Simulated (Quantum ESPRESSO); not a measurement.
**VSe$_{2}$: band-structure run (part 2 of 2)**

VSe$_{2}$ (P-3m1, 3 atoms in the cell); Kohn-Sham DFT of a periodic cell, PBEsol, PseudoDojo 0.4.1 SR PBEsol standard, spin-polarised (Quantum ESPRESSO 7.5); cutoff 1170.09 eV, 9×9×5 k-mesh, fermi-dirac of 0.05 eV, collinear spins. The structure derives from an entry of the Crystallography Open Database.

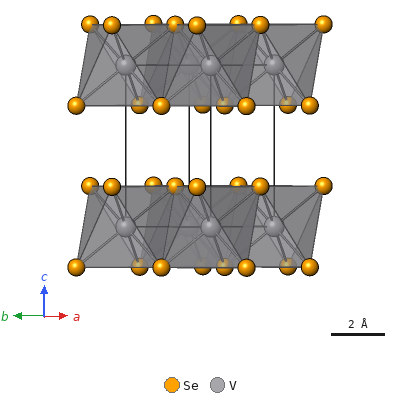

Fig. 1: The structure (polyhedral view of the cell of the calculation, seen at an oblique angle; polyhedra are completed across the faces of the cell).

### File pp_density.out
```
This program is part of the open-source Quantum ESPRESSO suite
     for quantum simulation of materials; please cite
         "P. Giannozzi et al., J. Phys.:Condens. Matter 21 395502 (2009);
         "P. Giannozzi et al., J. Phys.:Condens. Matter 29 465901 (2017);
         "P. Giannozzi et al., J. Chem. Phys. 152 154105 (2020);
          URL
     in publications or presentations arising from this work. More details at

     ./tmp/pwscf.save/

     IMPORTANT: XC functional enforced from input :
     Exchange-correlation= PBESOL
                           (   1   4  10   8   0   0   0)
     Any further DFT definition will be discarded
     Please, verify this is what you really want

     G-vector sticks info
     --------------------
     sticks:   dense  smooth     PW     G-vecs:    dense   smooth      PW
     Sum         955     955    271                43539    43539    6727

     Using Slab Decomposition

     Calling punch_plot, plot_num =   0
     Writing data to file  density.dat
     Reading data from file  density.dat

     Writing data to be plotted to file density.cube
     Plot Type: 3D                     Output format: Gaussian cube

=------------------------------------------------------------------------------=
   JOB DONE.
=------------------------------------------------------------------------------=
```

### File pp_spin.out
```
This program is part of the open-source Quantum ESPRESSO suite
     for quantum simulation of materials; please cite
         "P. Giannozzi et al., J. Phys.:Condens. Matter 21 395502 (2009);
         "P. Giannozzi et al., J. Phys.:Condens. Matter 29 465901 (2017);
         "P. Giannozzi et al., J. Chem. Phys. 152 154105 (2020);
          URL
     in publications or presentations arising from this work. More details at

     ./tmp/pwscf.save/

     IMPORTANT: XC functional enforced from input :
     Exchange-correlation= PBESOL
                           (   1   4  10   8   0   0   0)
     Any further DFT definition will be discarded
     Please, verify this is what you really want

     G-vector sticks info
     --------------------
     sticks:   dense  smooth     PW     G-vecs:    dense   smooth      PW
     Sum         955     955    271                43539    43539    6727

     Using Slab Decomposition

     Calling punch_plot, plot_num =   6
     Writing data to file  spin.dat
     Reading data from file  spin.dat

     Writing data to be plotted to file spin.cube
     Plot Type: 3D                     Output format: Gaussian cube

=------------------------------------------------------------------------------=
   JOB DONE.
=------------------------------------------------------------------------------=
```

### File pp_elf.out
```
This program is part of the open-source Quantum ESPRESSO suite
     for quantum simulation of materials; please cite
         "P. Giannozzi et al., J. Phys.:Condens. Matter 21 395502 (2009);
         "P. Giannozzi et al., J. Phys.:Condens. Matter 29 465901 (2017);
         "P. Giannozzi et al., J. Chem. Phys. 152 154105 (2020);
          URL
     in publications or presentations arising from this work. More details at

     ./tmp/pwscf.save/

     IMPORTANT: XC functional enforced from input :
     Exchange-correlation= PBESOL
                           (   1   4  10   8   0   0   0)
     Any further DFT definition will be discarded
     Please, verify this is what you really want

     G-vector sticks info
     --------------------
     sticks:   dense  smooth     PW     G-vecs:    dense   smooth      PW
     Sum         955     955    271                43539    43539    6727

     Using Slab Decomposition

     Calling punch_plot, plot_num =   8
     Message from routine do_elf_kin:
     elf/kin + US not fully implemented
     Writing data to file  elf.dat
     Reading data from file  elf.dat

     Writing data to be plotted to file elf.cube
     Plot Type: 3D                     Output format: Gaussian cube

=------------------------------------------------------------------------------=
   JOB DONE.
=------------------------------------------------------------------------------=
```

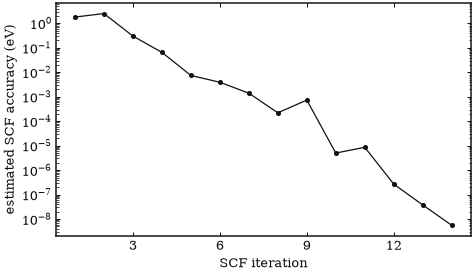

Fig. 2: Convergence of the self-consistent field: estimated SCF accuracy against the iteration. The field takes 14 iterations in all.

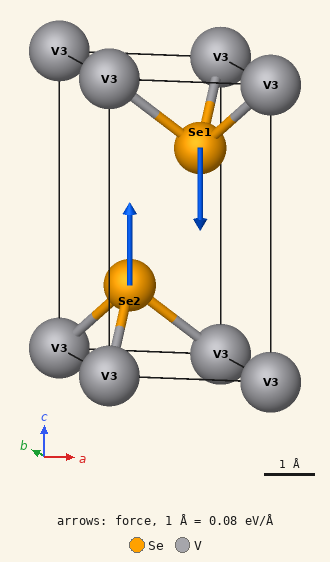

Fig. 3: Forces on the atoms as blue arrows (ball-and-stick view of the cell of the calculation, seen slightly off an axis; atoms are numbered from 1 in the order of the input). The largest act on Se1, Se2 (0.14 eV/Å). The geometry is not a stationary point of this energy.

This output came from the following input.

### The input
```
&CONTROL
  calculation = 'scf'
  prefix = 'pwscf'
  outdir = './tmp'
  pseudo_dir = './pseudo'
  tprnfor = .true.
  tstress = .true.
  disk_io = 'low'
/
&SYSTEM
  ibrav = 0
  nat = 3
  ntyp = 2
  ecutwfc = 86
  nbnd = 34
  occupations = 'smearing'
  smearing = 'fd'
  degauss = 0.00367493
  nspin = 2
  starting_magnetization(1) = 0
  starting_magnetization(2) = 0.1538
/
&ELECTRONS
  conv_thr = 6d-10
  electron_maxstep = 120
  mixing_beta = 0.3
/
ATOMIC_SPECIES
Se    78.9710 Se.upf
V     50.9415 V.upf
CELL_PARAMETERS bohr
   6.3400311481    0.0000000000    0.0000000000
  -3.1700155741    5.4906280351    0.0000000000
   0.0000000000    0.0000000000   11.5915800485
ATOMIC_POSITIONS bohr
Se     3.1700155744    1.8302093448    8.6936850363
Se    -0.0000000003    3.6604186902    2.8978950121
V      0.0000000000    0.0000000000    0.0000000000
K_POINTS automatic
9 9 5 0 0 0
```

### File pp_density.in
```
&INPUTPP
  prefix = 'pwscf'
  outdir = './tmp'
  filplot = 'density.dat'
  plot_num = 0
/
&PLOT
  nfile = 1
  filepp(1) = 'density.dat'
  iflag = 3
  output_format = 6
  fileout = 'density.cube'
/
```

### File pp_potential.in
```
&INPUTPP
  prefix = 'pwscf'
  outdir = './tmp'
  filplot = 'potential.dat'
  plot_num = 11
/
&PLOT
  nfile = 1
  filepp(1) = 'potential.dat'
  iflag = 3
  output_format = 6
  fileout = 'potential.cube'
/
```

### File pp_spin.in
```
&INPUTPP
  prefix = 'pwscf'
  outdir = './tmp'
  filplot = 'spin.dat'
  plot_num = 6
/
&PLOT
  nfile = 1
  filepp(1) = 'spin.dat'
  iflag = 3
  output_format = 6
  fileout = 'spin.cube'
/
```

### File pp_elf.in
```
&INPUTPP
  prefix = 'pwscf'
  outdir = './tmp'
  filplot = 'elf.dat'
  plot_num = 8
/
&PLOT
  nfile = 1
  filepp(1) = 'elf.dat'
  iflag = 3
  output_format = 6
  fileout = 'elf.cube'
/
```

### File bands.in
```
&CONTROL
  calculation = 'bands'
  prefix = 'pwscf'
  outdir = './tmp'
  pseudo_dir = './pseudo'
  disk_io = 'low'
  verbosity = 'high'
/
&SYSTEM
  ibrav = 0
  nat = 3
  ntyp = 2
  ecutwfc = 86
  nbnd = 34
  occupations = 'smearing'
  smearing = 'fd'
  degauss = 0.00367493
  nspin = 2
  starting_magnetization(1) = 0
  starting_magnetization(2) = 0.1538
/
&ELECTRONS
  conv_thr = 1d-08
  electron_maxstep = 120
  mixing_beta = 0.3
  diago_full_acc = .true.
/
ATOMIC_SPECIES
Se    78.9710 Se.upf
V     50.9415 V.upf
CELL_PARAMETERS bohr
   6.3400311481    0.0000000000    0.0000000000
  -3.1700155741    5.4906280351    0.0000000000
   0.0000000000    0.0000000000   11.5915800485
ATOMIC_POSITIONS bohr
Se     3.1700155744    1.8302093448    8.6936850363
Se    -0.0000000003    3.6604186902    2.8978950121
V      0.0000000000    0.0000000000    0.0000000000
K_POINTS crystal
60
 0.0000000000  0.0000000000  0.0000000000 1
 0.0625000000  0.0000000000  0.0000000000 1
 0.1250000000  0.0000000000  0.0000000000 1
 0.1875000000  0.0000000000  0.0000000000 1
 0.2500000000  0.0000000000  0.0000000000 1
 0.3125000000  0.0000000000  0.0000000000 1
 0.3750000000  0.0000000000  0.0000000000 1
 0.4375000000  0.0000000000  0.0000000000 1
 0.5000000000  0.0000000000  0.0000000000 1
 0.4583333333  0.0833333333  0.0000000000 1
 0.4166666667  0.1666666667  0.0000000000 1
 0.3750000000  0.2500000000  0.0000000000 1
 0.3333333333  0.3333333333  0.0000000000 1
 0.2962962963  0.2962962963  0.0000000000 1
 0.2592592593  0.2592592593  0.0000000000 1
 0.2222222222  0.2222222222  0.0000000000 1
 0.1851851852  0.1851851852  0.0000000000 1
 0.1481481481  0.1481481481  0.0000000000 1
 0.1111111111  0.1111111111  0.0000000000 1
 0.0740740741  0.0740740741  0.0000000000 1
 0.0370370370  0.0370370370  0.0000000000 1
 0.0000000000  0.0000000000  0.0000000000 1
 0.0000000000  0.0000000000  0.1666666667 1
 0.0000000000  0.0000000000  0.3333333333 1
 0.0000000000  0.0000000000  0.5000000000 1
 0.0555555556  0.0000000000  0.5000000000 1
 0.1111111111  0.0000000000  0.5000000000 1
 0.1666666667  0.0000000000  0.5000000000 1
 0.2222222222  0.0000000000  0.5000000000 1
 0.2777777778  0.0000000000  0.5000000000 1
 0.3333333333  0.0000000000  0.5000000000 1
 0.3888888889  0.0000000000  0.5000000000 1
 0.4444444444  0.0000000000  0.5000000000 1
 0.5000000000  0.0000000000  0.5000000000 1
 0.4666666667  0.0666666667  0.5000000000 1
 0.4333333333  0.1333333333  0.5000000000 1
 0.4000000000  0.2000000000  0.5000000000 1
 0.3666666667  0.2666666667  0.5000000000 1
 0.3333333333  0.3333333333  0.5000000000 1
 0.3030303030  0.3030303030  0.5000000000 1
 0.2727272727  0.2727272727  0.5000000000 1
 0.2424242424  0.2424242424  0.5000000000 1
 0.2121212121  0.2121212121  0.5000000000 1
 0.1818181818  0.1818181818  0.5000000000 1
 0.1515151515  0.1515151515  0.5000000000 1
 0.1212121212  0.1212121212  0.5000000000 1
 0.0909090909  0.0909090909  0.5000000000 1
 0.0606060606  0.0606060606  0.5000000000 1
 0.0303030303  0.0303030303  0.5000000000 1
 0.0000000000  0.0000000000  0.5000000000 1
 0.5000000000  0.0000000000  0.5000000000 1
 0.5000000000  0.0000000000  0.3750000000 1
 0.5000000000  0.0000000000  0.2500000000 1
 0.5000000000  0.0000000000  0.1250000000 1
 0.5000000000  0.0000000000  0.0000000000 1
 0.3333333333  0.3333333333  0.0000000000 1
 0.3333333333  0.3333333333  0.1250000000 1
 0.3333333333  0.3333333333  0.2500000000 1
 0.3333333333  0.3333333333  0.3750000000 1
 0.3333333333  0.3333333333  0.5000000000 1
```

Launched with:
```bash
OMP_NUM_THREADS=1 pw.x -in pw.in > pw.out
OMP_NUM_THREADS=1 pp.x -in pp_density.in > pp_density.out
OMP_NUM_THREADS=1 pp.x -in pp_potential.in > pp_potential.out
OMP_NUM_THREADS=1 pp.x -in pp_spin.in > pp_spin.out
OMP_NUM_THREADS=1 pp.x -in pp_elf.in > pp_elf.out
OMP_NUM_THREADS=1 pw.x -in bands.in > bands.out
```

### Results in brief

| quantity | value |
| --- | --- |
| outcome | converged |
| space group (tolerance 0.01 Å) | P-3m1 (164) |
| electrons treated | 45 |
| free energy | −8599.3670 eV |
| Fermi energy | 11.207 eV |
| gap on the k-point mesh | none (metallic) |
| net moment of the cell | 0.69 μB |
| integrated absolute moment | 0.92 μB |
| pressure | −1.43 GPa |
| largest force (length of the vector) | 0.137 eV/Å |
| hardware | 1 thread of Arm Neoverse V1, 24 GiB of memory available, shared host |
| wall time | 11 min |
| peak memory | 0.39 GiB |
